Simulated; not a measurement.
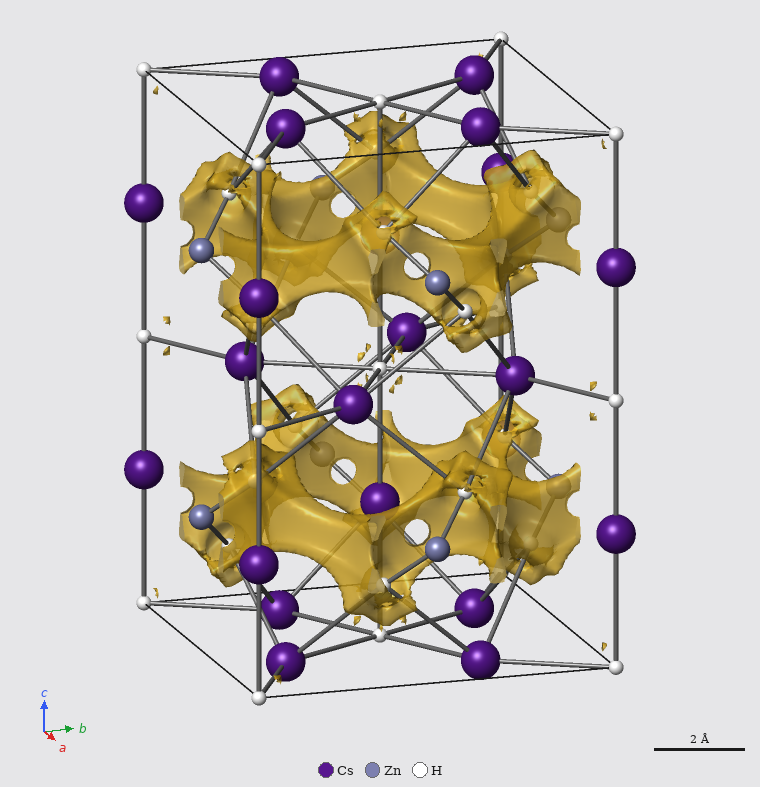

The yellow surface encloses the points that the centre of a probe sphere of radius 0.20 Å can occupy in Cs3ZnH5 (I4/mcm), computed on a grid of about 0.14 Å (1×1×1 cells shown, view slightly off an axis; pale faces close the region where the box cuts it).

The atoms' radii are covalent radii (Cordero): Cs 2.44 Å, Zn 1.22 Å, H 0.31 Å.

The cell is taken from coordinates from a relaxation with DFT, PBE, plane waves, PAW.

```
CELL_PARAMETERS angstrom
8.35870 0.00000 0.00000
0.00000 8.35870 0.00000
0.00000 0.00000 12.32623
ATOMIC_POSITIONS crystal
Cs 0.67839 0.17839 0.00000
Cs 0.32161 0.82161 0.00000
Cs 0.82161 0.67839 0.00000
Cs 0.17839 0.32161 0.00000
Cs 0.00000 0.00000 0.25000
Cs 0.50000 0.50000 0.25000
Zn 0.50000 0.00000 0.25000
Zn 0.00000 0.50000 0.25000
H 0.61412 0.11412 0.33052
H 0.38588 0.88588 0.33052
H 0.88588 0.61412 0.33052
H 0.11412 0.38588 0.33052
H 0.88588 0.38588 0.16948
H 0.11412 0.61412 0.16948
H 0.61412 0.88588 0.16948
H 0.38588 0.11412 0.16948
H 0.50000 0.50000 0.00000
H 0.00000 0.00000 0.00000
Cs 0.17839 0.67839 0.50000
Cs 0.82161 0.32161 0.50000
Cs 0.32161 0.17839 0.50000
Cs 0.67839 0.82161 0.50000
Cs 0.50000 0.50000 0.75000
Cs 0.00000 0.00000 0.75000
Zn 0.00000 0.50000 0.75000
Zn 0.50000 0.00000 0.75000
H 0.11412 0.61412 0.83052
H 0.88588 0.38588 0.83052
H 0.38588 0.11412 0.83052
H 0.61412 0.88588 0.83052
H 0.38588 0.88588 0.66948
H 0.61412 0.11412 0.66948
H 0.11412 0.38588 0.66948
H 0.88588 0.61412 0.66948
H 0.00000 0.00000 0.50000
H 0.50000 0.50000 0.50000
```

Q: Describe the connectivity of the accessible space.

A: Where they connect, they form a two-dimensional network in layers parallel to (001).

Q: What share of the cell can the probe's centre reach?

A: About 6.9 % of the volume (60 Å³ of 861.2 Å³).

Q: Give the largest included and the largest free sphere.

A: The largest sphere that fits anywhere has a diameter of 1.40 Å; the largest that can travel through the crystal, about 0.7 Å.

Q: How does the connectivity change as the probe shrinks?

A: Below a radius of about 0.36 Å the space forms a two-dimensional network in layers parallel to (001). Below a radius of about 0.07 Å the space forms a three-dimensional network. These are grid estimates, good to about 0.05 Å.

Timing: the PBE relaxation behind this (18 atoms in its input) took 7.2 s on one NVIDIA H100 GPU, with 4 threads of AMD EPYC 7R13 (Zen 3). The host was shared, and the program was a development build.
